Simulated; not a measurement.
```
Ba Rh P
1.0
     3.95006    0.00000    0.00000
     0.00000    3.95006    0.00000
     0.00000    0.00000   12.79087
Ba Rh P
2 4 4
Direct
  0.00000 0.00000 0.00000
  0.50000 0.50000 0.50000
  0.50000 0.00000 0.25000
  0.00000 0.50000 0.75000
  0.00000 0.50000 0.25000
  0.50000 0.00000 0.75000
  0.00000 0.00000 0.34907
  0.50000 0.50000 0.84907
  0.50000 0.50000 0.15093
  0.00000 0.00000 0.65093
```

Space group I4/mmm; a structure from a database of computed crystals, not necessarily the ambient phase; not relaxed (largest force 0.4 eV/Å).

Theory: Kohn-Sham DFT of a periodic cell, PBE, built-in PAW.

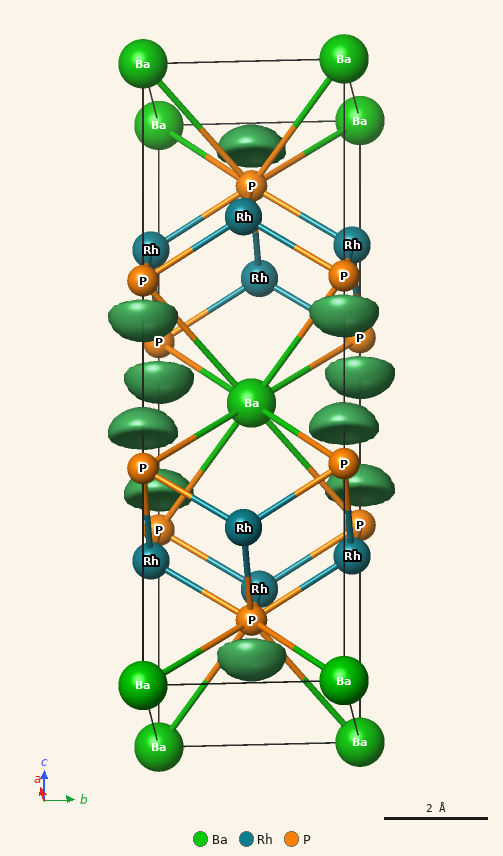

BaP2Rh2. Isosurface of the electron localisation function at 0.85 (green), seen at an oblique angle. Core shells and regions of very low density are left out. Sticks mark near contacts.

Core electrons are frozen (PAW), and the valence fields are smoothed inside the atomic spheres.

Where are the electrons localised?

Answer. The ELF exceeds this value in four lobes on P, pointing away from the bonds (lone pairs), counted in one cell of 10 atoms. Any copies at cell faces, edges or corners count once. Along the contacts the grid gives the following. P–Rh (2.35 Å): the ELF peaks at about 0.75 in the valence shell of P, 0.8 Å from its nucleus, and is about 0.40 at the midpoint. Ba–P (3.40 Å): the ELF peaks at about 0.80 in the valence shell of P, 0.9 Å from its nucleus, and drops to about 0.10 between the two atoms: no shared electron pair shows on this line.

Time and hardware: the PBE single point behind this (5 atoms in its input) needed 3.8 s of wall time on 2 threads of AMD EPYC 9R45 (Zen 5), with a peak memory of 0.58 GiB. Command: `dft run input.yaml --threads 2 --pin off --max-ram 5632MiB --backend cpu --events-out ev --progress --plain --runs-dir out`. The host was shared with other jobs. The program was a development build.
